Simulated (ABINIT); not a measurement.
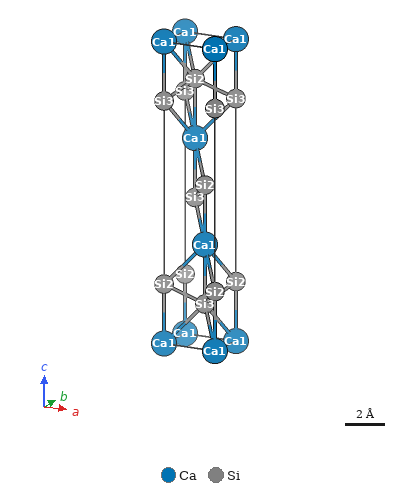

Figure 1. The structure as given in the input (ball-and-stick view of the cell 3 times as large as that of the calculation, set on its symmetry axes, seen slightly off an axis; atoms are numbered from 1 in the order of the input). Near neighbours in the crystal (not all of them lie inside the picture): Ca has 8 Si at 3.10 to 3.12 Å; Si has 4 Ca at 3.10 to 3.12 Å and 3 Si at 2.41 Å.

CaSi₂: band-structure run (part 1 of 2)

System: CaSi₂ (R-3m, 3 atoms in the cell).
Method: Kohn-Sham DFT of a periodic cell, BP86, JTH PAW PBE v2.0, no spin polarisation (ABINIT 10.8.3).

The structure derives from a Materials Project entry.

Input file
```
# Datasets: ground state, then fixed potential
ndtset 2

# Pseudopotentials
pp_dirpath "./"
pseudos "Ca.GGA_PBE-JTH.xml, Si.GGA_PBE-JTH.xml"

# Structure
acell 3*1.0 Angstrom
rprim
     1.9191307342     1.1080106460     5.2785132902
    -1.9191307342     1.1080106460     5.2785132902
     0.0000000000    -2.2160212920     5.2785132902
ntypat 2
znucl 20 14
natom 3
typat 1 2 2
xcart
     0.0000000000     0.0000000000     0.0000000000
     0.0000000000     0.0000000000     5.8903907385
     0.0000000000     0.0000000000    24.0344426525

# Plane-wave basis
ecut 17.0
pawecutdg 34.0

# Exchange and correlation
ixc -106132

# Bands and occupations
occopt 3
tsmear 0.05 eV

# SCF cycle
nstep 100

# Output
iomode 3
prtwf 0
prteig 0
prtebands 0
enunit 1
prtden1 1
prtvha1 1
prtvclmb1 1
prtpot1 1

# Dataset 1
kptopt1 1
ngkpt1 8 8 8
nshiftk1 1
shiftk1 0.0 0.0 0.0
nband1 13
tolvrs1 1.0e-9

# Dataset 2: bands along G-L-B1
iscf2 -2
getden2 1
nband2 17
nbdbuf2 2
tolwfr2 1.0e-12
kptopt2 -2
ndivsm2 5
prteig2 1
kptbounds2
     0.0000000000     0.0000000000     0.0000000000
     0.5000000000     0.0000000000     0.0000000000
     0.5000000000     0.1960413618    -0.1960413618
```

Run on 1 thread of Arm Neoverse V2, 24 GiB of memory available, shared host.

Launched with:
```bash
abinit run.abi > log 2>&1
```

Log
```
.Version 10.8.3 of ABINIT
 DATASET    1 : space group R-3 m (#166); Bravais hR (rhombohedral)
================================================================================
 Values of the parameters that define the memory need for DATASET  1.
     intxc =       0    ionmov =       0      iscf =      17    lmnmax =      18
     lnmax =       6     mgfft =      45  mpssoang =       3    mqgrid =    3001
     natom =       3  nloc_mem =       2    nspden =       1   nspinor =       1
    nsppol =       1      nsym =      12    n1xccc =       1    ntypat =       2
    occopt =       3   xclevel =       2
       mpw =        1541          nfft =       91125          nkpt =          65
 PAW method is used; the additional fine FFT grid is defined by:
   mgfftf=        60    nfftf =    216000
================================================================================
================================================================================

 DATASET    2 : space group R-3 m (#166); Bravais hR (rhombohedral)
================================================================================
 Values of the parameters that define the memory need for DATASET  2.
     intxc =       0    ionmov =       0      iscf =      -2    lmnmax =      18
     lnmax =       6     mgfft =      45  mpssoang =       3    mqgrid =    3001
     natom =       3  nloc_mem =       2    nspden =       1   nspinor =       1
    nsppol =       1      nsym =      12    n1xccc =       1    ntypat =       2
    occopt =       3   xclevel =       2
       mpw =        1528          nfft =       91125          nkpt =          14
 PAW method is used; the additional fine FFT grid is defined by:
   mgfftf=        60    nfftf =    216000
================================================================================
================================================================================

--------------------------------------------------------------------------------
------------- Echo of variables that govern the present computation ------------
--------------------------------------------------------------------------------
 -outvars: echo values of preprocessed input variables --------
            acell      1.8897261259E+00  1.8897261259E+00  1.8897261259E+00 Bohr
              amu      4.00780000E+01  2.80855000E+01
             ecut      1.70000000E+01 Hartree
           enunit           1
           getden1          0
           getden2          1
             iscf1         17
             iscf2         -2
                       outvar_i_n : Printing only first  50 k-points.
              ixc     -106132
           jdtset        1    2
                       outvar_i_n : Printing only first  50 k-points.
           kptopt1          1
           kptopt2         -2
         kptrlatt        8    0    0      0    8    0      0    0    8
          kptrlen1     5.80261038E+01
          kptrlen2     3.00000000E+01
            natom           3
            nband1         13
            nband2         17
           nbdbuf1          0
           nbdbuf2          2
           ndtset           2
           ndivsm1          0
           ndivsm2          5
            ngfft          45      45      45
          ngfftdg          60      60      60
             nkpt1         65
             nkpt2         14
            nstep         100
             nsym          12
           ntypat           2
                       prtocc : prtvol=0, do not print more k-points.
           occopt           3
        pawecutdg      3.40000000E+01 Hartree
         pawxcdev           0
        prtebands           0
           prteig1          0
           prteig2          1
           prtpot1          1
           prtpot2          0
         prtvclmb1          1
         prtvclmb2          0
           prtvha1          1
           prtvha2          0
            prtwf           0
            rprim      1.9191307342E+00  1.1080106460E+00  5.2785132902E+00
                      -1.9191307342E+00  1.1080106460E+00  5.2785132902E+00
                       0.0000000000E+00 -2.2160212920E+00  5.2785132902E+00
           shiftk1     0.00000000E+00  0.00000000E+00  0.00000000E+00
           shiftk2     5.00000000E-01  5.00000000E-01  5.00000000E-01
          spgroup         166
           tolvrs1     1.00000000E-09
           tolvrs2     0.00000000E+00
           tolwfr1     0.00000000E+00
           tolwfr2     1.00000000E-12
           tsmear      1.83746611E-03 Hartree
            typat      1  2  2
           useylm           1
                       outvars : Printing only first  50 k-points.
           xangst      0.0000000000E+00  0.0000000000E+00  0.0000000000E+00
                       3.0063932575E-18  2.3468508486E-17  3.1170605454E+00
                       3.3808502604E-17 -9.3244877654E-17  1.2718479325E+01
            xcart      0.0000000000E+00  0.0000000000E+00  0.0000000000E+00
                       5.6812598834E-18  4.4349053622E-17  5.8903907487E+00
                       6.3888810649E-17 -1.7620728141E-16  2.4034442663E+01
             xred      0.0000000000E+00  0.0000000000E+00  0.0000000000E+00
                       1.9683955021E-01  1.9683955021E-01  1.9683955021E-01
                       8.0316044979E-01  8.0316044979E-01  8.0316044979E-01
            znucl       20.00000   14.00000

================================================================================

 chkinp: Checking input parameters for consistency, jdtset=   1.

 chkinp: Checking input parameters for consistency, jdtset=   2.

================================================================================
== DATASET  1 ==================================================================

--- !DatasetInfo
iteration_state: {dtset: 1, }
dimensions: {natom: 3, nkpt: 65, mband: 13, nsppol: 1, nspinor: 1, nspden: 1, mpw: 1541, }
cutoff_energies: {ecut:  17.0, pawecutdg:  34.0, }
electrons: {nelect:   1.80000000E+01, charge:   0.00000000E+00, occopt:   3.00000000E+00, tsmear:   1.83746611E-03, }
meta: {optdriver: 0, ionmov: 0, optcell: 0, iscf: 17, paral_kgb: 0, }
...

 Real(R)+Recip(G) space primitive vectors, cartesian coordinates (Bohr,Bohr^-1):
 R(1)=  3.6266315  2.0938367  9.9749445  G(1)=  0.1378690  0.0795987  0.0334171
 R(2)= -3.6266315  2.0938367  9.9749445  G(2)= -0.1378690  0.0795987  0.0334171
 R(3)=  0.0000000 -4.1876733  9.9749445  G(3)=  0.0000000 -0.1591974  0.0334171
 Unit cell volume ucvol=  4.5447287E+02 bohr^3
 Angles (23,13,12)=  3.91731042E+01  3.91731042E+01  3.91731042E+01 degrees

 Coarse grid specifications (used for wave-functions):

 getcut: wavevector=  0.0000  0.0000  0.0000  ngfft=  45  45  45
         ecut(hartree)=     17.000   => boxcut(ratio)=   2.19133

 Fine grid specifications (used for densities):

 getcut: wavevector=  0.0000  0.0000  0.0000  ngfft=  60  60  60
         ecut(hartree)=     34.000   => boxcut(ratio)=   2.11321

--- Pseudopotential description ------------------------------------------------
- pspini: atom type   1  psp file is ./Ca.GGA_PBE-JTH.xml
 Pseudopotential format is: paw10
 basis_size (lnmax)=  6 (lmn_size= 18), orbitals=   0   0   1   1   2   2
 Spheres core radius: rc_sph= 1.91415326
 Shapefunction is SIN type: shapef(r)=[sin(pi*r/rshp)/(pi*r/rshp)]**2
 Radius for shape functions =  1.70813664
 Compensation charge density is not taken into account in XC energy/potential

- pspini: atom type   2  psp file is ./Si.GGA_PBE-JTH.xml
 Pseudopotential format is: paw10
 basis_size (lnmax)=  4 (lmn_size=  8), orbitals=   0   0   1   1
 Spheres core radius: rc_sph= 1.90944987
 Shapefunction is BESSEL type: shapef(r,l)=aa(1,l)*jl(q(1,l)*r)+aa(2,l)*jl(q(2,l)*r)
 Radius for shape functions =  1.60149249
 Compensation charge density is not taken into account in XC energy/potential

   4.62407592E+02                                ecore*ucvol(ha*bohr**3)
--------------------------------------------------------------------------------

================================================================================

--- !BeginCycle
iteration_state: {dtset: 1, }
solver: {iscf: 17, nstep: 100, nline: 4, wfoptalg: 10, }
tolerances: {tolvrs: 1.00E-09, }
...

     iter   Etot(hartree)      deltaE(h)  residm     nres2
 ETOT  1  -44.981458295895    -4.498E+01 2.467E-01 5.863E+00
 ETOT  2  -45.055746658989    -7.429E-02 3.682E-02 1.406E+00
 ETOT  3  -45.054959196100     7.875E-04 2.653E-02 3.131E-01
 ETOT  4  -45.054979205170    -2.001E-05 5.048E-03 1.593E-02
 ETOT  5  -45.055096660650    -1.175E-04 6.373E-03 1.948E-03
 ETOT  6  -45.055137404550    -4.074E-05 2.946E-03 2.328E-04
 ETOT  7  -45.055151770974    -1.437E-05 1.601E-03 9.546E-05
 ETOT  8  -45.055157132262    -5.361E-06 1.495E-03 7.320E-06
 ETOT  9  -45.055159292992    -2.161E-06 7.894E-04 4.314E-06
 ETOT 10  -45.055160258543    -9.656E-07 5.364E-04 1.085E-06
 ETOT 11  -45.055160630767    -3.722E-07 2.911E-04 4.049E-07
 ETOT 12  -45.055160787303    -1.565E-07 3.706E-04 6.496E-08
 ETOT 13  -45.055160853559    -6.626E-08 2.900E-04 5.807E-08
 ETOT 14  -45.055160881771    -2.821E-08 3.371E-04 1.457E-08
 ETOT 15  -45.055160898944    -1.717E-08 2.353E-04 1.269E-08
 ETOT 16  -45.055160904203    -5.259E-09 2.562E-04 6.592E-09
 ETOT 17  -45.055160906516    -2.312E-09 1.640E-04 1.889E-09
 ETOT 18  -45.055160907520    -1.005E-09 1.718E-04 5.335E-09
 ETOT 19  -45.055160907960    -4.401E-10 1.036E-04 1.824E-09
 ETOT 20  -45.055160908158    -1.974E-10 1.065E-04 2.589E-09
 ETOT 21  -45.055160908244    -8.573E-11 6.175E-05 1.244E-09
 ETOT 22  -45.055160908280    -3.635E-11 6.294E-05 7.067E-10

 At SCF step   22       nres2   =  7.07E-10 < tolvrs=  1.00E-09 =>converged.

 Cartesian components of stress tensor (hartree/bohr^3)
  sigma(1 1)= -1.92658205E-05  sigma(3 2)=  0.00000000E+00
  sigma(2 2)= -1.92658205E-05  sigma(3 1)=  0.00000000E+00
  sigma(3 3)= -2.09083515E-06  sigma(2 1)=  0.00000000E+00

--- !ResultsGS
iteration_state: {dtset: 1, }
comment   : Summary of ground state results
lattice_vectors:
- [  3.6266315,   2.0938367,   9.9749445, ]
- [ -3.6266315,   2.0938367,   9.9749445, ]
- [  0.0000000,  -4.1876733,   9.9749445, ]
lattice_lengths: [  10.81832,   10.81832,   10.81832, ]
lattice_angles: [ 39.173,  39.173,  39.173, ] # degrees, (23, 13, 12)
lattice_volume:   4.5447287E+02
convergence: {deltae: -3.635E-11, res2:  7.067E-10, residm:  6.294E-05, diffor: null, }
etotal    :  -4.50551609E+01
entropy   :   0.00000000E+00
fermie    :   2.14551341E-01
cartesian_stress_tensor: # hartree/bohr^3
- [ -1.92658205E-05,   0.00000000E+00,   0.00000000E+00, ]
- [  0.00000000E+00,  -1.92658205E-05,   0.00000000E+00, ]
- [  0.00000000E+00,   0.00000000E+00,  -2.09083515E-06, ]
pressure_GPa:   3.9838E-01
xred      :
- [  0.0000E+00,   0.0000E+00,   0.0000E+00, Ca]
- [  1.9684E-01,   1.9684E-01,   1.9684E-01, Si]
- [  8.0316E-01,   8.0316E-01,   8.0316E-01, Si]
cartesian_forces: # hartree/bohr
- [ -1.44560290E-19,   2.89120579E-19,  -0.00000000E+00, ]
- [ -1.33878144E-20,   2.82272224E-19,   2.66979420E-03, ]
- [  1.57948104E-19,  -5.71392804E-19,  -2.66979420E-03, ]
force_length_stats: {min:   3.23246635E-19, max:   2.66979420E-03, mean:   1.77986280E-03, }
...

 Integrated electronic density in atomic spheres:
 ------------------------------------------------
 Atom  Sphere_radius  Integrated_density
    1        1.91415          7.44231400
    2        1.90945          1.52686095
    3        1.90945          1.52686095

================================================================================

 ----iterations are completed or convergence reached----

 Mean square residual over all n,k,spin=   22.652E-08; max=  62.935E-06
 reduced coordinates (array xred) for    3 atoms
       0.000000000000      0.000000000000      0.000000000000
       0.196839550206      0.196839550206      0.196839550206
       0.803160449794      0.803160449794      0.803160449794
 rms dE/dt=  2.1744E-02; max dE/dt=  2.6631E-02; dE/dt below (all hartree)
    1       0.000000000000      0.000000000000      0.000000000000
    2      -0.026631048922     -0.026631048922     -0.026631048922
    3       0.026631048922      0.026631048922      0.026631048922

 cartesian coordinates (angstrom) at end:
    1      0.00000000000000     0.00000000000000     0.00000000000000
    2      0.00000000000000     0.00000000000000     3.11706054539198
    3      0.00000000000000    -0.00000000000000    12.71847932520802

 cartesian forces (hartree/bohr) at end:
    1     -0.00000000000000     0.00000000000000    -0.00000000000000
    2     -0.00000000000000     0.00000000000000     0.00266979420296
    3      0.00000000000000    -0.00000000000000    -0.00266979420296
 frms,max,avg= 1.2585531E-03 2.6697942E-03   0.000E+00  0.000E+00  0.000E+00 h/b

 cartesian forces (eV/Angstrom) at end:
    1     -0.00000000000000     0.00000000000000    -0.00000000000000
    2     -0.00000000000000     0.00000000000000     0.13728633774548
    3      0.00000000000000    -0.00000000000000    -0.13728633774548
 frms,max,avg= 6.4717400E-02 1.3728634E-01   0.000E+00  0.000E+00  0.000E+00 e/A
 length scales=  1.889726125908  1.889726125908  1.889726125908 bohr
              =  1.000000000000  1.000000000000  1.000000000000 angstroms
 Fermi (or HOMO) energy (eV) =   5.83824   Average Vxc (eV)=  -9.37930
 Eigenvalues (   eV  ) for nkpt=  65  k points:
 kpt#   1, nband= 13, wtk=  0.00195, kpt=  0.0000  0.0000  0.0000 (reduced coord)
 -35.33371  -16.37633  -16.32496  -16.32496   -5.42491    1.51612    3.43845    4.77933
   4.77933    7.71412    8.68388    8.68590    8.77905
 prteigrs : prtvol=0 or 1, do not print more k-points.

--- !EnergyTerms
iteration_state     : {dtset: 1, }
comment             : Components of total free energy in Hartree
kinetic             :  1.33781297207039E+01
hartree             :  1.03620271072846E+01
xc                  : -9.46000669997267E+00
Ewald energy        : -3.22841629127031E+01
psp_core            :  1.01745917090554E+00
local_psp           : -3.47840260395156E+01
PAW spherical_terms :  6.71565080450017E+00
internal            : -4.50549288487973E+01
'-kT*entropy'       : -2.28864788994347E-04
total_energy        : -4.50551577135862E+01
total_energy_eV     : -1.22601329891799E+03
...
```

Time and hardware: the BP86 band structure behind this (3 atoms in its input) took 2.6 min on one thread of Arm Neoverse V2. The machine was shared with other jobs, which can slow a run.
